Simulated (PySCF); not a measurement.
# Electronic-structure run of Bi

The run: band-structure run of Bi (2 atoms in the cell). Method and program: Kohn-Sham DFT of a periodic cell in Gaussian orbitals, PBEsol, DZVP-MOLOPT-SR/GTH-PBE, no spin polarisation (PySCF 2.14.0).

The structure derives from a Materials Project entry. It belongs to a series of runs on one base structure; here: functional = PBEsol.

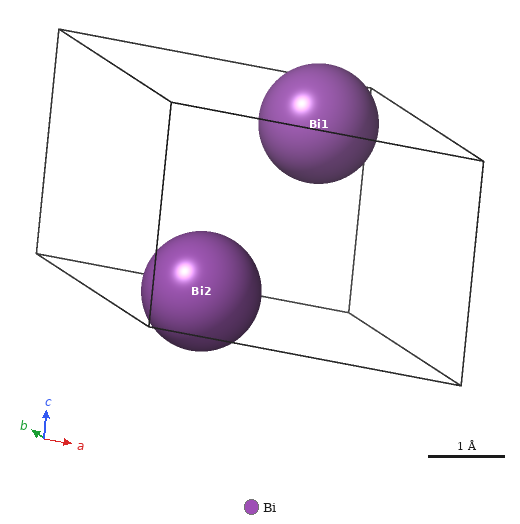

**Figure 1.** The structure (spheres-only view of the cell of the calculation, seen slightly off an axis; atoms are numbered from 1 in the order of the input). An atom can appear more than once, as a periodic image.

The input:
```python
import json
import numpy as np
from pyscf.pbc import gto, scf, dft, df

cell = gto.Cell()
cell.basis = 'DZVP-MOLOPT-SR-GTH-q5'
cell.pseudo = 'GTH-PBE-q5'
cell.fromfile('Bi.xyz')
cell.ke_cutoff = 50  # hartree
cell.exp_to_discard = 0.02
cell.precision = 1e-08
cell.space_group_symmetry = True
cell.symmorphic = False
cell.max_memory = 5040  # MB
cell.verbose = 4
cell.build()

res = {}
kpts = cell.make_kpts([4, 4, 6], space_group_symmetry=True, time_reversal_symmetry=True)
cell.space_group_symmetry = False  # the mesh holds the operations; no search on the supercells of the integral code
mf = dft.KRKS(cell, kpts, xc='pbesol')
mf = mf.multigrid_numint()
mf = mf.smearing(sigma=0.00183747, method='fermi')  # hartree
mf.conv_tol = 1e-07
mf.max_cycle = 60

mf.kernel()
res.update(converged=bool(mf.converged), e_tot=mf.e_tot, nelec=cell.nelectron, nao=cell.nao, mesh=list(map(int, cell.mesh)), a=cell.lattice_vectors().tolist(), coords=cell.atom_coords().tolist(),
           mo_energy=[np.real(x).tolist() for x in mf.mo_energy], mo_occ=[np.real(x).tolist() for x in mf.mo_occ])
res.update(e_free=mf.e_free, e_zero=mf.e_zero)
res.update(kpts=kpts.kpts_scaled_ibz.tolist(), weights=kpts.weights_ibz.tolist())
res['parts'] = {k: float(np.real(v)) for k, v in mf.scf_summary.items() if np.isscalar(v)}
json.dump(res, open('results.json', 'w'))
if not mf.converged:
    raise SystemExit('SCF not converged')

print('levels (eV)')
for i, kp in enumerate(res['kpts'][:40]):
    print('k %7.4f %7.4f %7.4f  ' % tuple(kp), ' '.join('%.3f' % (x * 27.211386) for x in res['mo_energy'][i][:10]))

mf = mf.to_khf()  # unfold to the whole mesh
kpts = mf.kpts
# Mulliken populations
dm, s = np.asarray(mf.make_rdm1()), np.asarray(mf.get_ovlp())
sites = cell.aoslice_by_atom()[:, 2:]
tot = np.einsum('kij,kji->i', dm, s).real / len(kpts)
res['mulliken'] = [cell.atom_charge(i) - tot[a0:a1].sum() for i, (a0, a1) in enumerate(sites)]
print('Mulliken charges', np.round(res['mulliken'], 5))

scaled = np.array([[0.0, 0.0, 0.0], [-0.140014, -0.140014, -0.096999], [-0.280027, -0.280027, -0.193997], [-0.420041, -0.420041, -0.290996], [-0.560055, -0.560055, -0.387995], [-0.29234, -0.29234, -0.575016], [-0.359269, -0.359269, -0.403261], [-0.426197, -0.426197, -0.231505], [-0.493126, -0.493126, -0.05975], [-0.560055, -0.560055, 0.112005], [-0.626983, -0.626983, 0.283761], [-0.693912, -0.693912, 0.455516], [-0.76084, -0.76084, 0.627271], [-0.827769, -0.827769, 0.799027], [-0.620827, -0.620827, 0.72427], [-0.413884, -0.413884, 0.649513], [-0.206942, -0.206942, 0.574757], [0.0, 0.0, 0.5], [-0.166667, 0.166667, 0.5], [-0.333333, 0.333333, 0.5], [-0.5, 0.5, 0.5], [-0.70766, 0.29234, 0.575016], [-0.172231, 0.827769, -0.799027], [-0.439945, 0.560055, -0.612005], [-0.454959, 0.545041, -0.459004], [-0.469973, 0.530027, -0.306003], [-0.484986, 0.515014, -0.153001], [-0.5, 0.5, 0.0], [-0.333333, 0.333333, 0.0], [-0.166667, 0.166667, 0.0], [0.0, 0.0, 0.0], [-0.083333, 0.0, -0.083333], [-0.166667, 0.0, -0.166667], [-0.25, 0.0, -0.25], [-0.333333, 0.0, -0.333333], [-0.416667, 0.0, -0.416667], [-0.5, 0.0, -0.5], [-0.5, 0.0, 0.0], [-0.25, 0.0, 0.0], [0.0, 0.0, 0.0]])  # GYFHZIF1,H1Y1XGN,MG
e_kn = mf.get_bands(cell.get_abs_kpts(scaled))[0]
res.update(band_k=np.asarray(scaled).tolist(), bands=np.asarray(e_kn).real.tolist())
for kp, e in zip(scaled, np.asarray(e_kn).real):
    print('k %7.4f %7.4f %7.4f  ' % tuple(kp), ' '.join('%8.3f' % (x * 27.211386) for x in e[:11]))
res['done'] = True
json.dump(res, open('results.json', 'w'))
```

File Bi.xyz:
```
2
Lattice="3.4885980000 -3.1325780000 0.0000000000 3.4885980000 3.1325780000 0.0000000000 -1.2602350000 0.0000000000 3.1135500000" Properties=species:S:1:pos:R:3 pbc="T T T"
Bi     4.1737513922      0.0000000000      2.6695017261
Bi     1.5432096078      0.0000000000      0.4440482739
```

Machine: 4 threads of Intel Xeon @ 2.50GHz (Skylake/Cascade Lake), 189 GiB of memory available, shared host.

Launch command:
```bash
OMP_NUM_THREADS=4 python -u run.py > log
```

What the program printed:
```
Discarded 0 diffused primitive functions, 0 contracted functions
time reversal: False
k-points in IBZ                         weights
  0:  0.000000,  0.000000,  0.000000    1/96
  1:  0.000000,  0.000000,  0.500000    1/96
  2:  0.000000,  0.000000,  0.666667    2/96
  3:  0.000000,  0.000000,  0.833333    2/96
  4:  0.500000, -0.000000,  0.000000    2/96
  5:  0.500000, -0.000000,  0.500000    2/96
  6:  0.500000, -0.000000,  0.666667    4/96
  7:  0.500000, -0.000000,  0.833333    4/96
  8:  0.500000,  0.500000,  0.000000    1/96
  9:  0.500000,  0.500000,  0.500000    1/96
 10:  0.500000,  0.500000,  0.666667    2/96
 11:  0.500000,  0.500000,  0.833333    2/96
 12:  0.750000, -0.000000,  0.000000    4/96
 13:  0.750000, -0.000000,  0.166667    4/96
 14:  0.750000, -0.000000,  0.333333    4/96
 15:  0.750000, -0.000000,  0.500000    4/96
 16:  0.750000, -0.000000,  0.666667    4/96
 17:  0.750000, -0.000000,  0.833333    4/96
 18:  0.750000,  0.250000,  0.000000    2/96
 19:  0.750000,  0.250000,  0.500000    2/96
 20:  0.750000,  0.250000,  0.666667    4/96
 21:  0.750000,  0.250000,  0.833333    4/96
 22:  0.750000,  0.500000,  0.000000    4/96
 23:  0.750000,  0.500000,  0.166667    4/96
 24:  0.750000,  0.500000,  0.333333    4/96
 25:  0.750000,  0.500000,  0.500000    4/96
 26:  0.750000,  0.500000,  0.666667    4/96
 27:  0.750000,  0.500000,  0.833333    4/96
 28:  0.750000,  0.750000,  0.000000    2/96
 29:  0.750000,  0.750000,  0.166667    2/96
 30:  0.750000,  0.750000,  0.333333    2/96
 31:  0.750000,  0.750000,  0.500000    2/96
 32:  0.750000,  0.750000,  0.666667    2/96
 33:  0.750000,  0.750000,  0.833333    2/96

******** <class 'pyscf.pbc.scf.smearing.SmearingKsymAdaptedKRKS'> ********
method = SmearingKsymAdaptedKRKS
initial guess = minao
damping factor = 0
level_shift factor = 0
DIIS = <class 'pyscf.scf.diis.CDIIS'>
diis_start_cycle = 1
diis_space = 8
diis_damp = 0
SCF conv_tol = 1e-07
SCF conv_tol_grad = None
SCF max_cycles = 60
direct_scf = True
direct_scf_tol = 1e-13

******** PBC SCF flags ********
N kpts (BZ) = 96
N kpts (IBZ) = 34
Exchange divergence treatment (exxdiv) = ewald
    madelung (= occupied orbital energy shift) = 0.08087949539813358
    Total energy shift due to Ewald probe charge = -1/2 * Nelec*madelung = -0.404397476991
DF object = <pyscf.pbc.df.fft.FFTDF object>
XC functionals = pbesol
small_rho_cutoff = 0
Uniform grid, mesh = [31 31 23]
Set gradient conv threshold to 0.000316228
nelec by numeric integration = 9.999999999999995
init E= -10.9484286738454
    sigma = 0.00183747  Optimized mu = 0.226830080817  entropy = 0.176882057043
nelec by numeric integration = 10.000000000000018
    Total E(T) = -11.0485402114318  Free energy = -11.0488652269052  E0 = -11.0487027191685
cycle= 1 E= -11.0485402114318  delta_E= -0.1  |g|= 0.122  |ddm|= 14.2
    sigma = 0.00183747  Optimized mu = 0.217135164328  entropy = 0.20031122046
nelec by numeric integration = 10.000000000000018
    Total E(T) = -11.0490940197307  Free energy = -11.0494620855889  E0 = -11.0492780526598
cycle= 2 E= -11.0490940197307  delta_E= -0.000554  |g|= 0.0202  |ddm|= 1.26
    sigma = 0.00183747  Optimized mu = 0.218192514851  entropy = 0.195209630977
nelec by numeric integration = 10.000000000000014
    Total E(T) = -11.04911942803  Free energy = -11.0494781198706  E0 = -11.0492987739503
cycle= 3 E= -11.04911942803  delta_E= -2.54e-05  |g|= 0.00539  |ddm|= 0.197
    sigma = 0.00183747  Optimized mu = 0.218185327843  entropy = 0.195173367714
nelec by numeric integration = 10.000000000000018
    Total E(T) = -11.0491202524865  Free energy = -11.0494788776945  E0 = -11.0492995650905
cycle= 4 E= -11.0491202524865  delta_E= -8.24e-07  |g|= 0.000659  |ddm|= 0.0272
    sigma = 0.00183747  Optimized mu = 0.218181265674  entropy = 0.195340941486
nelec by numeric integration = 10.000000000000014
    Total E(T) = -11.0491199575155  Free energy = -11.0494788906352  E0 = -11.0492994240753
cycle= 5 E= -11.0491199575155  delta_E= 2.95e-07  |g|= 4.31e-05  |ddm|= 0.00532
    sigma = 0.00183747  Optimized mu = 0.218180583349  entropy = 0.19532356271
nelec by numeric integration = 10.000000000000021
    Total E(T) = -11.0491199895407  Free energy = -11.0494788907274  E0 = -11.0492994401341
cycle= 6 E= -11.0491199895407  delta_E= -3.2e-08  |g|= 1.9e-06  |ddm|= 0.000699
    sigma = 0.00183747  Optimized mu = 0.218180602319  entropy = 0.195323400074
```

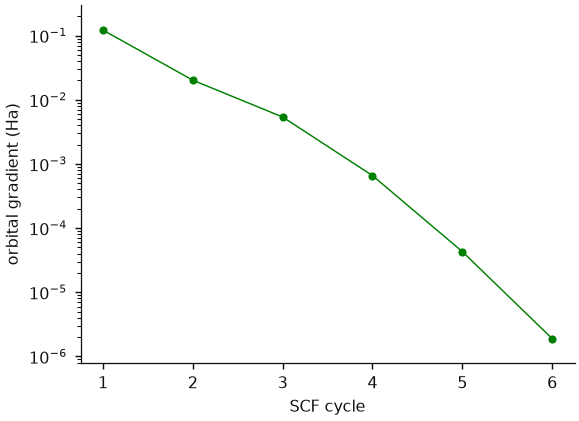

**Figure 2.** Convergence of the self-consistent field: orbital gradient against the SCF cycle. The residual falls at every step.

```
nelec by numeric integration = 10.000000000000014
    Total E(T) = -11.0491199898396  Free energy = -11.0494788907276  E0 = -11.0492994402836
Extra cycle  E= -11.0491199898396  delta_E= -2.99e-10  |g|= 7.56e-07  |ddm|= 2.44e-05
converged SCF energy = -11.0491199898396
levels (eV)
k  0.0000  0.0000  0.0000   -7.000 -3.093 2.922 3.214 8.742 9.156 9.812 10.140 10.295 14.279
k  0.0000  0.0000  0.5000   -4.696 -2.900 2.004 3.501 4.377 7.225 7.456 7.531 12.822 13.408
k  0.0000  0.0000  0.6667   -5.603 -2.758 3.240 3.829 4.580 5.947 8.141 8.414 11.692 13.132
k  0.0000  0.0000  0.8333   -6.655 -2.970 3.162 3.794 6.651 8.053 8.841 9.245 9.866 14.604
k  0.5000 -0.0000  0.0000   -5.594 -5.395 4.837 5.016 5.238 5.291 9.495 10.614 14.011 15.407
k  0.5000 -0.0000  0.5000   -4.411 -3.004 1.655 2.883 4.212 6.959 7.933 8.187 12.275 13.060
k  0.5000 -0.0000  0.6667   -4.920 -3.670 2.736 3.861 4.552 6.396 7.662 8.447 11.804 13.598
k  0.5000 -0.0000  0.8333   -5.514 -4.796 3.986 4.839 5.699 6.755 6.931 8.501 13.897 16.123
k  0.5000  0.5000  0.0000   -5.208 -4.942 0.998 1.019 9.177 9.891 11.233 11.554 15.755 17.011
k  0.5000  0.5000  0.5000   -4.103 -3.253 2.145 3.128 3.733 5.586 7.027 7.615 12.780 14.921
k  0.5000  0.5000  0.6667   -4.502 -3.775 2.645 2.692 3.976 5.022 8.728 9.478 14.198 15.063
k  0.5000  0.5000  0.8333   -5.023 -4.606 1.435 1.640 5.988 8.689 10.826 10.993 16.293 16.684
k  0.7500 -0.0000  0.0000   -6.632 -3.957 3.530 3.639 7.210 7.683 9.753 10.585 10.812 14.607
k  0.7500 -0.0000  0.1667   -6.451 -3.392 3.255 4.128 6.692 7.648 8.416 8.880 10.472 14.578
k  0.7500 -0.0000  0.3333   -5.586 -2.719 3.249 4.136 4.174 5.559 8.297 9.000 11.519 12.282
k  0.7500 -0.0000  0.5000   -4.573 -2.912 1.612 3.305 5.062 5.494 8.390 8.521 11.871 12.683
k  0.7500 -0.0000  0.6667   -4.952 -3.674 2.462 4.489 4.782 5.677 7.503 9.062 12.903 13.173
k  0.7500 -0.0000  0.8333   -6.074 -4.047 3.423 4.947 5.666 6.798 7.605 9.069 12.258 15.850
k  0.7500  0.2500  0.0000   -6.221 -4.394 1.873 4.409 6.382 9.735 10.019 10.152 12.430 14.611
k  0.7500  0.2500  0.5000   -4.051 -3.524 1.841 2.134 6.259 7.332 7.571 7.899 11.926 12.506
k  0.7500  0.2500  0.6667   -4.860 -3.765 2.978 3.514 4.594 6.487 7.531 8.790 12.958 14.150
k  0.7500  0.2500  0.8333   -5.852 -4.217 2.471 4.608 6.128 7.085 7.935 9.661 12.972 15.718
k  0.7500  0.5000  0.0000   -5.417 -5.186 2.104 2.247 8.754 8.921 9.434 10.249 14.724 16.136
k  0.7500  0.5000  0.1667   -5.441 -4.670 2.764 3.506 6.909 6.995 7.844 9.329 14.388 15.814
k  0.7500  0.5000  0.3333   -4.925 -3.638 3.142 3.850 4.650 5.870 6.969 8.604 11.687 12.524
k  0.7500  0.5000  0.5000   -4.285 -3.089 1.787 2.979 4.564 5.042 8.113 8.805 11.248 12.838
k  0.7500  0.5000  0.6667   -4.490 -3.811 2.287 2.743 3.984 5.181 9.677 10.241 13.601 14.011
k  0.7500  0.5000  0.8333   -5.113 -4.746 1.819 2.376 5.897 8.502 10.086 10.323 15.335 16.537
k  0.7500  0.7500  0.0000   -6.308 -4.203 1.771 4.115 6.407 9.322 10.518 10.578 12.131 14.636
k  0.7500  0.7500  0.1667   -6.296 -3.555 2.515 5.191 5.868 7.533 7.742 9.804 11.129 14.232
k  0.7500  0.7500  0.3333   -5.605 -2.620 3.768 4.007 4.306 5.062 8.055 8.062 11.343 11.404
k  0.7500  0.7500  0.5000   -4.657 -2.592 2.010 3.621 3.923 4.389 7.774 8.686 13.077 13.221
k  0.7500  0.7500  0.6667   -4.645 -3.648 2.468 2.665 3.377 6.112 9.616 9.648 13.624 15.540
k  0.7500  0.7500  0.8333   -5.643 -4.237 1.823 3.163 5.716 8.031 9.529 10.735 14.166 16.129
Mulliken charges [-0.  0.]
nelec by numeric integration = 10.000000000000016
k  0.0000  0.0000  0.0000     -7.000   -3.093    2.922    3.214    8.742    9.156    9.812   10.140   10.295   14.279   15.566
k -0.1400 -0.1400 -0.0970     -6.545   -3.701    2.334    5.061    5.805    7.799   10.070   10.090   10.834   15.345   16.814
k -0.2800 -0.2800 -0.1940     -5.320   -4.284    1.791    2.636    5.064    8.620    9.459   10.823   15.284   15.680   17.259
k -0.4200 -0.4200 -0.2910     -4.504   -4.032    2.148    2.154    3.515    6.391    9.831   10.991   14.702   15.516   18.168
k -0.5601 -0.5601 -0.3880     -4.557   -3.313    2.686    3.319    3.838    5.361    7.689    7.741   12.479   14.702   16.130
k -0.2923 -0.2923 -0.5750     -4.958   -2.526    2.704    3.631    4.043    4.689    7.383    8.435   11.342   12.674   14.914
k -0.3593 -0.3593 -0.4033     -4.291   -3.274    2.108    3.064    3.100    4.704    8.446   10.043   13.136   15.065   16.458
k -0.4262 -0.4262 -0.2315     -4.721   -4.347    1.734    1.743    4.464    7.681   10.617   11.260   15.760   15.955   18.259
k -0.4931 -0.4931 -0.0597     -5.177   -4.900    1.051    1.085    8.215   10.326   11.202   11.510   15.519   17.409   18.049
k -0.5601 -0.5601  0.1120     -5.097   -4.789    1.177    1.205    6.925   10.164   11.251   11.432   16.428   17.532   17.906
k -0.6270 -0.6270  0.2838     -4.567   -4.027    2.083    2.090    3.445    6.823   10.134   10.936   14.963   15.689   17.727
k -0.6939 -0.6939  0.4555     -4.424   -2.880    1.953    3.383    3.527    4.381    8.019    9.281   13.036   14.155   15.705
k -0.7608 -0.7608  0.6273     -5.398   -2.432    3.366    3.970    4.053    4.805    7.729    8.279   11.527   11.664   14.444
k -0.8278 -0.8278  0.7990     -6.449   -2.957    3.179    4.106    6.595    6.999    8.162    9.375    9.922   13.249   14.736
k -0.6208 -0.6208  0.7243     -5.330   -3.628    2.621    3.928    5.315    5.582    7.547    9.028   13.207   13.654   15.376
k -0.4139 -0.4139  0.6495     -4.315   -3.686    2.369    2.631    3.103    5.243    8.941   10.538   13.656   15.333   17.286
k -0.2069 -0.2069  0.5748     -4.517   -3.074    1.833    3.482    4.011    4.774    8.510    9.065   13.144   14.353   15.417
k  0.0000  0.0000  0.5000     -4.696   -2.900    2.004    3.501    4.377    7.225    7.456    7.531   12.822   13.408   14.120
k -0.1667  0.1667  0.5000     -4.390   -3.212    1.671    2.635    6.303    6.708    7.655    8.255   11.974   12.360   12.882
k -0.3333  0.3333  0.5000     -3.822   -3.674    1.885    2.291    5.626    6.027    7.666    8.222   11.986   12.387   13.549
k -0.5000  0.5000  0.5000     -4.103   -3.253    2.145    3.128    3.733    5.586    7.027    7.615   12.780   14.921   15.196
k -0.7077  0.2923  0.5750     -4.958   -2.526    2.704    3.631    4.043    4.689    7.383    8.435   11.342   12.674   14.914
k -0.1722  0.8278 -0.7990     -6.449   -2.957    3.179    4.106    6.595    6.999    8.162    9.375    9.922   13.249   14.736
k -0.4399  0.5601 -0.6120     -4.557   -3.313    2.686    3.319    3.838    5.361    7.689    7.741   12.479   14.702   16.130
k -0.4550  0.5450 -0.4590     -4.128   -3.264    2.072    3.439    3.572    4.810    7.299    8.527   12.564   15.190   15.480
k -0.4700  0.5300 -0.3060     -4.503   -3.966    2.337    2.491    3.681    5.749    9.326   10.325   14.620   15.263   16.637
k -0.4850  0.5150 -0.1530     -5.015   -4.672    1.347    1.454    6.199    9.100   11.096   11.156   16.641   16.698   17.707
k -0.5000  0.5000  0.0000     -5.208   -4.942    0.998    1.019    9.177    9.891   11.233   11.554   15.755   17.011   17.485
k -0.3333  0.3333  0.0000     -5.678   -4.837    1.408    2.700    8.371    9.500   10.041   10.554   14.559   15.130   15.980
k -0.1667  0.1667  0.0000     -6.658   -3.843    2.442    4.649    6.409    9.552   10.022   10.199   10.571   14.326   15.176
k  0.0000  0.0000  0.0000     -7.000   -3.093    2.922    3.214    8.742    9.156    9.812   10.140   10.295   14.279   15.566
k -0.0833  0.0000 -0.0833     -6.859   -3.245    2.979    3.577    7.992    8.876    9.152    9.490   10.010   15.030   15.598
k -0.1667  0.0000 -0.1667     -6.351   -3.583    3.186    4.535    6.045    7.307    7.974    9.360   10.993   15.174   16.392
k -0.2500  0.0000 -0.2500     -5.550   -3.905    3.311    4.610    5.494    6.026    6.924    8.999   13.010   14.982   15.151
k -0.3333  0.0000 -0.3333     -4.669   -3.995    2.418    4.709    4.748    5.278    7.924    8.792   12.254   13.584   15.868
k -0.4167  0.0000 -0.4167     -4.418   -3.392    1.738    3.531    4.383    6.168    8.268    8.557   11.969   13.021   14.188
k -0.5000  0.0000 -0.5000     -4.411   -3.004    1.655    2.883    4.212    6.959    7.933    8.187   12.275   13.060   14.049
k -0.5000  0.0000  0.0000     -5.594   -5.395    4.837    5.016    5.238    5.291    9.495   10.614   14.011   15.407   15.802
k -0.2500  0.0000  0.0000     -6.632   -3.957    3.530    3.639    7.210    7.683    9.753   10.585   10.812   14.607   15.885
k  0.0000  0.0000  0.0000     -7.000   -3.093    2.922    3.214    8.742    9.156    9.812   10.140   10.295   14.279   15.566
```

Key numbers:

```tsv
quantity	value
outcome	converged
space group (tolerance 0.01 Å)	C2/m (12)
electrons treated	10
free energy	−300.6716 eV
total energy	−300.6619 eV
Fermi energy	5.937 eV
gap on the k-point mesh	none (metallic)
wall time	69 s (CPU time 3.1 min)
peak memory	0.98 GiB
```

Points of doubt noted for this run: coarse mesh. Spin–orbit coupling is left out, which matters for Bi.
